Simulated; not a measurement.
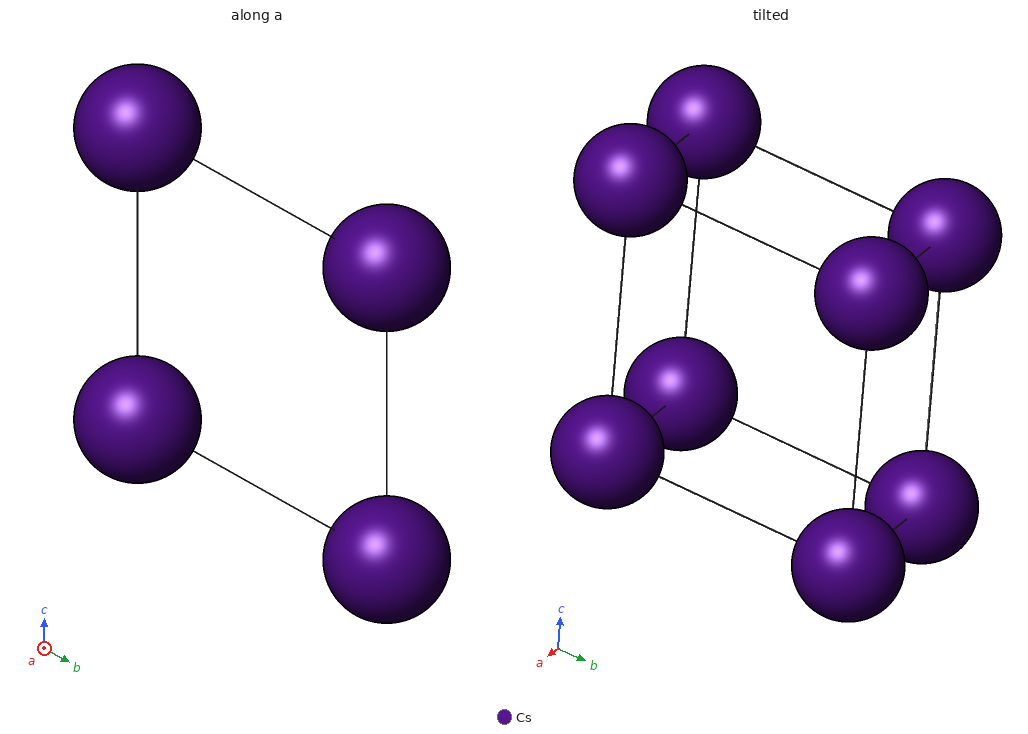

Shown here is a spheres-only view of the crystal, taken along the a axis and slightly off an axis. Lines trace the edges of the simulation cell.

Input for the calculation:
```yaml
crystal:
  lattice:
    - [-3.0225, 3.0225, 2.9016]
    - [3.0225, -3.0225, 2.9016]
    - [3.0225, 3.0225, -2.9016]
  atoms:
    - { symbol: Cs, position: [0.0, 0.0, 0.0] }
basis:
  ecutwfc: 420
kpoints:
  mp_grid: { grid: [12, 12, 12] }
hamiltonian:
  xc: pbe
scf:
  occupations: { method: gaussian, width: 0.15 }
output:
  forces: true
  stress: true
  eigenvalues: true
  write_density: true
  write_potential: true
  elf: true
  volumetric_format: npy
```
Run as:
```sh
dft run input.yaml --threads 1 --pin off --max-ram 2560MiB --backend cpu --events-out ev --progress --plain --runs-dir out
```

Run with DFT PBE, scalar-relativistic, plane waves, PAW and these settings: an energy cutoff of 420 eV, a 12×12×12 grid in reciprocal space, Gaussian smearing of 0.15 eV, no spin polarisation.

### Metal or not?

No gap: in this calculation bands cross the Fermi level.

### What is the computed pressure?

The computed pressure is 0.2 GPa (compressed: it would expand).

Source of the structure: a measured structure from the Crystallography Open Database. The cell was then strained or its atoms displaced on purpose. The program was used for an electronic-structure calculation on it.

Cost: the PBE single point behind this took 8.8 s of wall time on one thread of Arm Neoverse V2, with a peak memory of 0.44 GiB. The host was shared, and the program was a development build.
